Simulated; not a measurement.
**Phonon calculation, with input and output: Ni₃Si (part 1 of 2)**

Ni₃Si (Pm-3m, 4 atoms in the cell), computed with DFT PBEsol, scalar-relativistic, plane waves, PAW, spin-polarised.

The structure derives from an entry of the Crystallography Open Database. It belongs to a series of runs on one base structure; here: phonons by finite displacements. Figures and captions count atoms from 1; the log counts them from 0 in places.

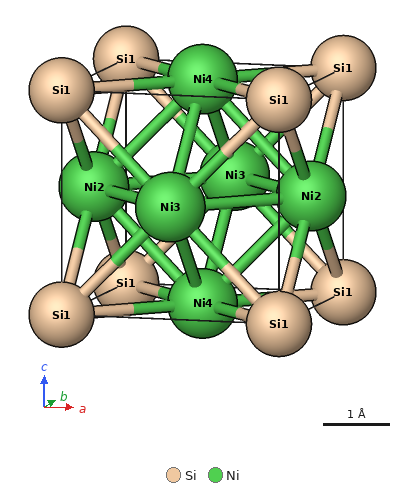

*The structure (ball-and-stick view of the cell of the calculation, seen slightly off an axis; atoms are numbered from 1 in the order of the input). An atom can appear more than once, as a periodic image.*

Near neighbours in the periodic cell (some may lie outside the picture): Si has 12 Ni at 2.45 Å; Ni has 8 Ni at 2.45 Å and 4 Si at 2.45 Å.

## Input
```yaml
crystal:
  lattice:
    - [3.460956739, 0.0, 0.0]
    - [0.0, 3.460956739, 0.0]
    - [0.0, 0.0, 3.460956739]
  atoms:
    - { symbol: Si, position: [0.0, 0.0, 0.0] }
    - { symbol: Ni, position: [0.0, 0.5, 0.5], spin: 0.05 }
    - { symbol: Ni, position: [0.5, 0.0, 0.5], spin: 0.05 }
    - { symbol: Ni, position: [0.5, 0.5, 0.0], spin: 0.05 }
basis:
  ecutwfc: 420
  ecutrho_ratio: 4
kpoints:
  mp_grid: { grid: [10, 10, 10] }
hamiltonian:
  xc: pbesol
scf:
  occupations: { method: gaussian, width: 0.15 }
  lower_state_search: "off"
output: {}
magnetization:
  spin_polarized: true
phonons:
  method: fd
  supercell: [2, 2, 2]
  qpath:
    path:
      - [[0.0, 0.0, 0.0], [0.0, 0.5, 0.0], [0.5, 0.5, 0.0], [0.0, 0.0, 0.0], [0.5, 0.5, 0.5], [0.0, 0.5, 0.0]]
      - [[0.5, 0.5, 0.5], [0.5, 0.5, 0.0]]
    npoints: 6
  temperatures: { t_min: 0, t_max: 1000, t_step: 100 }
checkpoint:
  read: start.run
  write: ck
  compress: false
  write_wavefunctions: false
  write_every: 100000
```

Command:
```bash
dft run input.yaml --threads 4 --pin off --max-ram 7168MiB --backend cpu --events-out ev --progress --plain --runs-dir out
```

## What the program printed
```
Engine: dft, x86_64-unknown-linux-gnu
Pseudopotentials: kind: paw
Pseudopotential: Si, paw, valence charge 4, recommended cutoff 420 eV (normal), Si.paw
Pseudopotential: Ni, paw, valence charge 18, recommended cutoff 420 eV (normal), Ni.paw
Functional definition: PBEsol
  exchange = pbesol_x
  correlation = pbesol_c
the saved state is of the input's cell: this run first makes a single point of that cell from it, for its supercell to start from
Crystal: 4 atoms, lattice volume = 41.456 Å³
Basis set: ecut = 420 eV, 799 PW (Γ), exchange–correlation on 48×48×48 points (8 copies of the dense FFT grid, shifted against one another)
Bands: 35, of which v1, the nominal top of the filled ones, is band 29 counted from 1 (28 counted from 0)
Symmetry: 48 space group operations
Space group: Pm-3m (ITA 221), of the structure as read, at distance tolerance 3.5e-5 Å
Magnetic group: BNS 221.92 (UNI 1594), of the structure as read, at distance tolerance 3.5e-5 Å
k-points: 56 of 1000
Non-local potential: Si, projectors of the file, l = 0: 2, l = 1: 2, l = 2: 2
Non-local potential: Ni, projectors of the file, l = 0: 3, l = 1: 2, l = 2: 3, l = 3: 1
PAW form: soft (Blöchl's): semilocal exchange-correlation on the pseudo side does not see the compensation charge
PAW frozen core: Si, regenerated for the run's functional, and the local potential with it (the file was generated under x = pbe(κ = 0.804, μ = 0.2195149727645171), c = pbe(β = 0.06672455060314922))
PAW frozen core: Ni, regenerated for the run's functional, and the local potential with it (the file was generated under x = pbe(κ = 0.804, μ = 0.2195149727645171), c = pbe(β = 0.06672455060314922))
PAW one-centre angular grid: Si, 110 points (default); XC on 64 Gauss nodes
PAW one-centre angular grid: Ni, 590 points (default); XC on 64 Gauss nodes
Initial density: read from a saved state, or passed on in memory by an earlier SCF of this step, an earlier step, the calling program or the single point that the run made first
Stability of the state it starts from, as read at its close in the collinear treatment: not read negative (Ritz values of 1 − χ₀K, real part plus size of imaginary part, from 0.70 to 0.95, by its mixing steps under the symmetry group of the SCF that read it); its run was given moments
Starting moments: Σ|m| = 0.15 μB on 3 of 4 sites; this step starts from the density that it was given
Initial wavefunctions: pseudopotential atomic-orbital guess
Functional: x = pbesol(κ = 0.804, μ = 0.12345679012345678), c = pbesol(β = 0.046)
SCF 1 converged in 4 iterations: F = -18038.542781 eV  dr2 = 3.99e-8
  greatest PAW one-centre occupation: 1.001 electrons in one spin orbital (limit 2), on the Ni atom at site 3 (counted from 0), in its partial waves of l = 1
Crystal: 32 atoms, lattice volume = 331.649 Å³
Basis set: ecut = 420 eV, 6451 PW (Γ), exchange–correlation on 96×96×96 points (8 copies of the dense FFT grid, shifted against one another)
Bands: 273, of which v1, the nominal top of the filled ones, is band 232 counted from 1 (231 counted from 0)
Symmetry: 384 space group operations
k-points: 10 of 125
Initial density: handed on by an earlier stage of this run
Initial wavefunctions: those handed on with the density
SCF iter   1: F=—  HF=-144308.342249 eV  |F-HF|=—  |Δ(HF+E_count)|=         —  Δρ=3.31e-8 (↑3.31e-8 ↓3.31e-8)  dr2=1.23e-11  dr2_m=0.00e0  M=0.000 μB ∫|m|=0.000 μB  β_m=0.30  ethr=1.00e-12  ⟨swp⟩=3.0  Hψ=6878  notcnv=0
preconditioner: auto → Kerker (q_TF=auto, 2.885 Å⁻¹)  [metal: Δε(μ)=0.063 eV  Ē_g=6.961 eV  σ=0.150 eV  W_gap=0.23  n_scr=146 (ndim 8)  ℏωp=33.6 eV  f_vac=0.001  D(μ)=14.45/eV (n_scr^D=122)]
spin=Collinear: Kerker preconditioning applied to the charge; magnetization (m = ρ↑ − ρ↓) channel mixes plain (no charge-response kernel on spin).
SCF iter   2: F=-144308.342249 eV  HF=-144308.342249 eV  |F-HF|=0.00e0  |Δ(HF+E_count)|=    0.00e0  Δρ=1.57e-8 (↑1.57e-8 ↓1.57e-8)  dr2=3.60e-12  dr2_m=0.00e0  M=0.000 μB ∫|m|=0.000 μB  ethr=1.00e-12  ⟨swp⟩=3.0  Hψ=6019  notcnv=0
SCF 2 converged in 2 iterations: F = -144308.342249 eV  dr2 = 3.60e-12
  greatest PAW one-centre occupation: 1.001 electrons in one spin orbital (limit 2), on the Ni atom at site 31 (counted from 0), in its partial waves of l = 1
iter 1 solved again at ethr=2.34e-7 eV; its pass at ethr=3.10e-3 eV (dr2=1.36e-4 eV) is discarded
SCF iter   1: F=—  HF=-18038.542785 eV  |F-HF|=—  |Δ(HF+E_count)|=         —  Δρ=4.90e-7 (↑4.90e-7 ↓4.90e-7)  dr2=2.12e-10  dr2_m=0.00e0  M=0.000 μB ∫|m|=0.000 μB  β_m=0.30  ethr=2.34e-7  ⟨swp⟩=3.0  Hψ=12322  notcnv=0
eigensolver tolerance schedule: the retry pair's looser diagonalisation over-reported the residual by 638842.89 of it (diagonalisation noise at an unbounded share of the residual, at the tolerance the schedule requests for it); recorded, not acted on — ethr = c·dr2/N_el stays at c = 1.0e-1
preconditioner: auto → Kerker (q_TF=auto, 2.885 Å⁻¹)  [metal: Δε(μ)=0.063 eV  Ē_g=7.630 eV  σ=0.150 eV  W_gap=0.23  n_scr=18 (ndim 8)  ℏωp=33.6 eV  f_vac=0.001  D(μ)=1.81/eV (n_scr^D=18)]
spin=Collinear: Kerker preconditioning applied to the charge; magnetization (m = ρ↑ − ρ↓) channel mixes plain (no charge-response kernel on spin).
SCF iter   2: F=—  HF=-18038.542781 eV  |F-HF|=—  |Δ(HF+E_count)|=   3.78e-6  Δρ=4.94e-7 (↑4.94e-7 ↓4.94e-7)  dr2=2.22e-10  dr2_m=0.00e0  M=0.000 μB ∫|m|=0.000 μB  β_m=0.30  ethr=1.00e-12  ⟨swp⟩=6.8  Hψ=8373  notcnv=0
SCF iter   3: F=-18038.542781 eV  HF=-18038.542781 eV  |F-HF|=4.73e-11  |Δ(HF+E_count)|=  3.27e-11  Δρ=2.34e-7 (↑2.34e-7 ↓2.34e-7)  dr2=4.93e-11  dr2_m=0.00e0  M=0.000 μB ∫|m|=0.000 μB  ethr=1.00e-12  ⟨swp⟩=1.0  Hψ=4150  notcnv=0
SCF 3 converged in 3 iterations: F = -18038.542781 eV  dr2 = 4.93e-11
phonons: the bands overlap, so this run is a metal and interpolates without the dipole-dipole term. If the crystal is really an insulator or semiconductor, its LO-TO splitting is missing
Symmetry: 8 space group operations
k-points: 18 of 125 (time reversal used)
iter 1 solved again at ethr=3.95e-9 eV; its pass at ethr=3.10e-3 eV (dr2=1.83e-5 eV) is discarded
SCF iter   1: F=—  HF=-144308.342228 eV  |F-HF|=—  |Δ(HF+E_count)|=         —  Δρ=2.86e-5 (↑2.86e-5 ↓2.86e-5)  dr2=1.92e-5  dr2_m=0.00e0  M=0.000 μB ∫|m|=0.000 μB  β_m=0.30  ethr=3.95e-9  ⟨swp⟩=2.7  Hψ=16161  notcnv=0  defer=18
spin=Collinear: Kerker preconditioning applied to the charge; magnetization (m = ρ↑ − ρ↓) channel mixes plain (no charge-response kernel on spin).
SCF iter   2: F=—  HF=-144308.342227 eV  |F-HF|=—  |Δ(HF+E_count)|=   1.40e-6  Δρ=2.95e-5 (↑2.95e-5 ↓2.95e-5)  dr2=1.10e-5  dr2_m=0.00e0  M=0.000 μB ∫|m|=0.000 μB  β_m=0.36  ethr=3.95e-9  ⟨swp⟩=1.3  Hψ=4425  notcnv=0  defer=18
SCF iter   3: F=—  HF=-144308.342227 eV  |F-HF|=—  |Δ(HF+E_count)|=   3.38e-7  Δρ=4.28e-5 (↑4.28e-5 ↓4.28e-5)  dr2=3.43e-5  dr2_m=0.00e0  M=0.000 μB ∫|m|=0.000 μB  β_m=0.29  ethr=2.37e-9  ⟨swp⟩=2.0  Hψ=6500  notcnv=0  defer=18  recentre
SCF iter   4: F=—  HF=-144308.342224 eV  |F-HF|=—  |Δ(HF+E_count)|=   2.52e-6  Δρ=8.83e-6 (↑8.83e-6 ↓8.83e-6)  dr2=1.06e-6  dr2_m=0.00e0  M=0.000 μB ∫|m|=0.000 μB  β_m=0.31  ethr=2.37e-9  ⟨swp⟩=2.0  Hψ=6775  notcnv=0  defer=18
SCF iter   5: F=—  HF=-144308.342224 eV  |F-HF|=—  |Δ(HF+E_count)|=   9.03e-8  Δρ=6.13e-6 (↑6.13e-6 ↓6.13e-6)  dr2=3.96e-7  dr2_m=0.00e0  M=0.000 μB ∫|m|=0.000 μB  β_m=0.40  ethr=2.28e-10  ⟨swp⟩=1.9  Hψ=5482  notcnv=0  defer=18
SCF iter   6: F=—  HF=-144308.342224 eV  |F-HF|=—  |Δ(HF+E_count)|=   5.68e-8  Δρ=4.73e-6 (↑4.73e-6 ↓4.73e-6)  dr2=2.27e-7  dr2_m=0.00e0  M=0.000 μB ∫|m|=0.000 μB  β_m=0.54  ethr=8.54e-11  ⟨swp⟩=2.0  Hψ=6702  notcnv=0  defer=18
SCF iter   7: F=—  HF=-144308.342224 eV  |F-HF|=—  |Δ(HF+E_count)|=   1.08e-8  Δρ=1.19e-6 (↑1.19e-6 ↓1.19e-6)  dr2=1.22e-8  dr2_m=0.00e0  M=0.000 μB ∫|m|=0.000 μB  β_m=0.68  ethr=4.89e-11  ⟨swp⟩=1.2  Hψ=4388  notcnv=0  defer=18
SCF iter   8: F=—  HF=-144308.342224 eV  |F-HF|=—  |Δ(HF+E_count)|=   2.65e-9  Δρ=2.42e-6 (↑2.42e-6 ↓2.42e-6)  dr2=6.96e-8  dr2_m=0.00e0  M=0.000 μB ∫|m|=0.000 μB  β_m=0.68  ethr=2.63e-12  ⟨swp⟩=2.0  Hψ=6799  notcnv=0  defer=18
SCF iter   9: F=—  HF=-144308.342224 eV  |F-HF|=—  |Δ(HF+E_count)|=   3.11e-9  Δρ=1.12e-6 (↑1.12e-6 ↓1.12e-6)  dr2=1.87e-8  dr2_m=0.00e0  M=0.000 μB ∫|m|=0.000 μB  β_m=0.52  ethr=2.63e-12  ⟨swp⟩=2.0  Hψ=6421  notcnv=0  defer=18
SCF iter  10: F=—  HF=-144308.342224 eV  |F-HF|=—  |Δ(HF+E_count)|=  7.86e-10  Δρ=1.92e-7 (↑1.92e-7 ↓1.92e-7)  dr2=6.35e-10  dr2_m=0.00e0  M=0.000 μB ∫|m|=0.000 μB  β_m=0.41  ethr=2.63e-12  ⟨swp⟩=1.7  Hψ=4437  notcnv=0  defer=18
SCF iter  11: F=—  HF=-144308.342224 eV  |F-HF|=—  |Δ(HF+E_count)|=  8.73e-11  Δρ=8.54e-8 (↑8.54e-8 ↓8.54e-8)  dr2=6.45e-11  dr2_m=0.00e0  M=0.000 μB ∫|m|=0.000 μB  β_m=0.47  ethr=1.00e-12  ⟨swp⟩=1.0  Hψ=4379  notcnv=0  defer=18
SCF iter  12: F=—  HF=-144308.342224 eV  |F-HF|=—  |Δ(HF+E_count)|=  2.33e-10  Δρ=1.01e-7 (↑1.01e-7 ↓1.01e-7)  dr2=1.02e-10  dr2_m=0.00e0  M=0.000 μB ∫|m|=0.000 μB  β_m=0.47  ethr=1.00e-12  ⟨swp⟩=1.0  Hψ=4379  notcnv=0  defer=18
SCF iter  13: F=—  HF=-144308.342224 eV  |F-HF|=—  |Δ(HF+E_count)|=    0.00e0  Δρ=6.63e-8 (↑6.63e-8 ↓6.63e-8)  dr2=4.83e-11  dr2_m=0.00e0  M=0.000 μB ∫|m|=0.000 μB  β_m=0.43  ethr=1.00e-12  ⟨swp⟩=1.0  Hψ=4379  notcnv=0  defer=18
SCF iter  14: F=—  HF=-144308.342224 eV  |F-HF|=—  |Δ(HF+E_count)|=  2.91e-11  Δρ=5.90e-8 (↑5.90e-8 ↓5.90e-8)  dr2=4.93e-11  dr2_m=0.00e0  M=0.000 μB ∫|m|=0.000 μB  β_m=0.31  ethr=1.00e-12  ⟨swp⟩=1.0  Hψ=4379  notcnv=0  defer=18
SCF iter  15: F=—  HF=-144308.342224 eV  |F-HF|=—  |Δ(HF+E_count)|=  2.91e-11  Δρ=3.42e-8 (↑3.42e-8 ↓3.42e-8)  dr2=1.90e-11  dr2_m=0.00e0  M=0.000 μB ∫|m|=0.000 μB  β_m=0.52  ethr=1.00e-12  ⟨swp⟩=1.0  Hψ=4379  notcnv=0  defer=18
SCF iter  16: F=-144308.342224 eV  HF=-144308.342224 eV  |F-HF|=1.16e-10  |Δ(HF+E_count)|=  5.82e-11  Δρ=1.79e-8 (↑1.79e-8 ↓1.79e-8)  dr2=5.18e-12  dr2_m=0.00e0  M=0.000 μB ∫|m|=0.000 μB  ethr=1.00e-12  ⟨swp⟩=3.7  Hψ=17268  notcnv=0
SCF 4 converged in 16 iterations: F = -144308.342224 eV  dr2 = 5.18e-12
  greatest PAW one-centre occupation: 1.001 electrons in one spin orbital (limit 2), on the Ni atom at site 11 (counted from 0), in its partial waves of l = 1
Symmetry: 2 space group operations
k-points: 39 of 125 (time reversal used)
iter 1 solved again at ethr=7.92e-9 eV; its pass at ethr=3.10e-3 eV (dr2=3.68e-5 eV) is discarded
SCF iter   1: F=—  HF=-144308.342224 eV  |F-HF|=—  |Δ(HF+E_count)|=         —  Δρ=4.74e-5 (↑4.74e-5 ↓4.74e-5)  dr2=4.98e-5  dr2_m=0.00e0  M=0.000 μB ∫|m|=0.000 μB  β_m=0.30  ethr=7.92e-9  ⟨swp⟩=3.0  Hψ=46420  notcnv=0  defer=39
spin=Collinear: Kerker preconditioning applied to the charge; magnetization (m = ρ↑ − ρ↓) channel mixes plain (no charge-response kernel on spin).
SCF iter   2: F=—  HF=-144308.342221 eV  |F-HF|=—  |Δ(HF+E_count)|=   3.36e-6  Δρ=4.43e-5 (↑4.43e-5 ↓4.43e-5)  dr2=2.75e-5  dr2_m=0.00e0  M=0.000 μB ∫|m|=0.000 μB  β_m=0.37  ethr=7.92e-9  ⟨swp⟩=1.5  Hψ=9784  notcnv=0  defer=39
SCF iter   3: F=—  HF=-144308.342219 eV  |F-HF|=—  |Δ(HF+E_count)|=   1.54e-6  Δρ=5.68e-5 (↑5.68e-5 ↓5.68e-5)  dr2=5.98e-5  dr2_m=0.00e0  M=0.000 μB ∫|m|=0.000 μB  β_m=0.31  ethr=5.93e-9  ⟨swp⟩=2.0  Hψ=13818  notcnv=0  defer=39
SCF iter   4: F=—  HF=-144308.342214 eV  |F-HF|=—  |Δ(HF+E_count)|=   5.46e-6  Δρ=2.40e-5 (↑2.40e-5 ↓2.40e-5)  dr2=7.16e-6  dr2_m=0.00e0  M=0.000 μB ∫|m|=0.000 μB  β_m=0.24  ethr=5.93e-9  ⟨swp⟩=2.0  Hψ=14736  notcnv=0  defer=39
SCF iter   5: F=—  HF=-144308.342213 eV  |F-HF|=—  |Δ(HF+E_count)|=   3.56e-7  Δρ=8.54e-6 (↑8.54e-6 ↓8.54e-6)  dr2=2.71e-7  dr2_m=0.00e0  M=0.000 μB ∫|m|=0.000 μB  β_m=0.56  ethr=1.54e-9  ⟨swp⟩=1.6  Hψ=9683  notcnv=0  defer=39
SCF iter   6: F=—  HF=-144308.342213 eV  |F-HF|=—  |Δ(HF+E_count)|=   8.63e-8  Δρ=8.57e-6 (↑8.57e-6 ↓8.57e-6)  dr2=7.97e-7  dr2_m=0.00e0  M=0.000 μB ∫|m|=0.000 μB  β_m=0.56  ethr=5.83e-11  ⟨swp⟩=2.0  Hψ=18476  notcnv=0  defer=39
SCF iter   7: F=—  HF=-144308.342213 eV  |F-HF|=—  |Δ(HF+E_count)|=   2.97e-9  Δρ=8.19e-6 (↑8.19e-6 ↓8.19e-6)  dr2=7.93e-7  dr2_m=0.00e0  M=0.000 μB ∫|m|=0.000 μB  β_m=0.39  ethr=5.83e-11  ⟨swp⟩=2.0  Hψ=14837  notcnv=0  defer=39
SCF iter   8: F=—  HF=-144308.342213 eV  |F-HF|=—  |Δ(HF+E_count)|=   3.81e-8  Δρ=3.32e-6 (↑3.32e-6 ↓3.32e-6)  dr2=1.41e-7  dr2_m=0.00e0  M=0.000 μB ∫|m|=0.000 μB  β_m=0.55  ethr=5.83e-11  ⟨swp⟩=1.9  Hψ=11207  notcnv=0  defer=39
SCF iter   9: F=—  HF=-144308.342213 eV  |F-HF|=—  |Δ(HF+E_count)|=   6.93e-9  Δρ=1.51e-6 (↑1.51e-6 ↓1.51e-6)  dr2=3.13e-8  dr2_m=0.00e0  M=0.000 μB ∫|m|=0.000 μB  β_m=0.36  ethr=3.04e-11  ⟨swp⟩=1.2  Hψ=9546  notcnv=0  defer=39
SCF iter  10: F=—  HF=-144308.342213 eV  |F-HF|=—  |Δ(HF+E_count)|=   1.31e-9  Δρ=3.36e-7 (↑3.36e-7 ↓3.36e-7)  dr2=1.99e-9  dr2_m=0.00e0  M=0.000 μB ∫|m|=0.000 μB  β_m=0.41  ethr=6.75e-12  ⟨swp⟩=1.2  Hψ=9503  notcnv=0  defer=39
SCF iter  11: F=—  HF=-144308.342213 eV  |F-HF|=—  |Δ(HF+E_count)|=  2.91e-11  Δρ=2.30e-7 (↑2.30e-7 ↓2.30e-7)  dr2=7.64e-10  dr2_m=0.00e0  M=0.000 μB ∫|m|=0.000 μB  β_m=0.37  ethr=1.00e-12  ⟨swp⟩=1.0  Hψ=9482  notcnv=0  defer=39
SCF iter  12: F=—  HF=-144308.342213 eV  |F-HF|=—  |Δ(HF+E_count)|=  2.91e-11  Δρ=2.59e-7 (↑2.59e-7 ↓2.59e-7)  dr2=7.04e-10  dr2_m=0.00e0  M=0.000 μB ∫|m|=0.000 μB  β_m=0.28  ethr=1.00e-12  ⟨swp⟩=1.0  Hψ=9483  notcnv=0  defer=39
SCF iter  13: F=—  HF=-144308.342213 eV  |F-HF|=—  |Δ(HF+E_count)|=  8.73e-11  Δρ=1.00e-7 (↑1.00e-7 ↓1.00e-7)  dr2=9.89e-11  dr2_m=0.00e0  M=0.000 μB ∫|m|=0.000 μB  β_m=0.33  ethr=1.00e-12  ⟨swp⟩=1.0  Hψ=9482  notcnv=0  defer=39
SCF iter  14: F=—  HF=-144308.342213 eV  |F-HF|=—  |Δ(HF+E_count)|=  4.66e-10  Δρ=6.48e-8 (↑6.48e-8 ↓6.48e-8)  dr2=4.53e-11  dr2_m=0.00e0  M=0.000 μB ∫|m|=0.000 μB  β_m=0.29  ethr=1.00e-12  ⟨swp⟩=1.0  Hψ=9482  notcnv=0  defer=39
SCF iter  15: F=—  HF=-144308.342213 eV  |F-HF|=—  |Δ(HF+E_count)|=  5.82e-11  Δρ=3.47e-8 (↑3.47e-8 ↓3.47e-8)  dr2=1.63e-11  dr2_m=0.00e0  M=0.000 μB ∫|m|=0.000 μB  β_m=0.26  ethr=1.00e-12  ⟨swp⟩=1.0  Hψ=9482  notcnv=0  defer=39
SCF iter  16: F=-144308.342213 eV  HF=-144308.342213 eV  |F-HF|=2.91e-11  |Δ(HF+E_count)|=    0.00e0  Δρ=2.41e-8 (↑2.41e-8 ↓2.41e-8)  dr2=6.06e-12  dr2_m=0.00e0  M=0.000 μB ∫|m|=0.000 μB  ethr=1.00e-12  ⟨swp⟩=4.0  Hψ=38050  notcnv=0
SCF 5 converged in 16 iterations: F = -144308.342213 eV  dr2 = 6.06e-12
  greatest PAW one-centre occupation: 1.001 electrons in one spin orbital (limit 2), on the Ni atom at site 10 (counted from 0), in its partial waves of l = 1
SCF converged after 2 iterations
Magnetization: 0.0000 μB (232.0000 up, 232.0000 down)
Absolute magnetization: 0.0000 μB (∫|ρ↑−ρ↓|)
Spin contamination: 0.0000 ħ² per cell (⟨S²⟩ above its minimum at these occupations)
Per-site moments (μB) at R_I (Å): [(0.0, 1.0094972165603242), (0.0, 1.0094972165603242), (0.0, 1.0094972165603242), (0.0, 1.0094972165603242), (0.0, 1.0094972165603242), (0.0, 1.0094972165603242), (0.0, 1.0094972165603242), (0.0, 1.0094972165603242), (0.0, 1.0094972165603242), (0.0, 1.0094972165603242), (0.0, 1.0094972165603242), (0.0, 1.0094972165603242), (0.0, 1.0094972165603242), (0.0, 1.0094972165603242), (0.0, 1.0094972165603242), (0.0, 1.0094972165603242), (0.0, 1.0094972165603242), (0.0, 1.0094972165603242), (0.0, 1.0094972165603242), (0.0, 1.0094972165603242), (0.0, 1.0094972165603242), (0.0, 1.0094972165603242), (0.0, 1.0094972165603242), (0.0, 1.0094972165603242), (0.0, 1.0094972165603242), (0.0, 1.0094972165603242), (0.0, 1.0094972165603242), (0.0, 1.0094972165603242), (0.0, 1.0094972165603242), (0.0, 1.0094972165603242), (0.0, 1.0094972165603242), (0.0, 1.0094972165603242)]
Free energy (F): -144308.342249 eV
Harris-Foulkes:  -144308.342249 eV  (|F-HF|=0.00e0)
Internal energy: -144308.179701 eV  (E = F + TS)
E sigma→0 (E₀):  -144308.260975 eV
Entropy (-TS):   -0.162548 eV (-5.080 meV/atom)
Fermi energy:    18.232814 eV
```

Timing: the PBEsol phonon run behind this took 2.8 min on 4 threads of Intel Xeon Platinum 8488C (Sapphire Rapids), with a peak memory of 5.3 GiB. The host was shared, and the program was a development build.
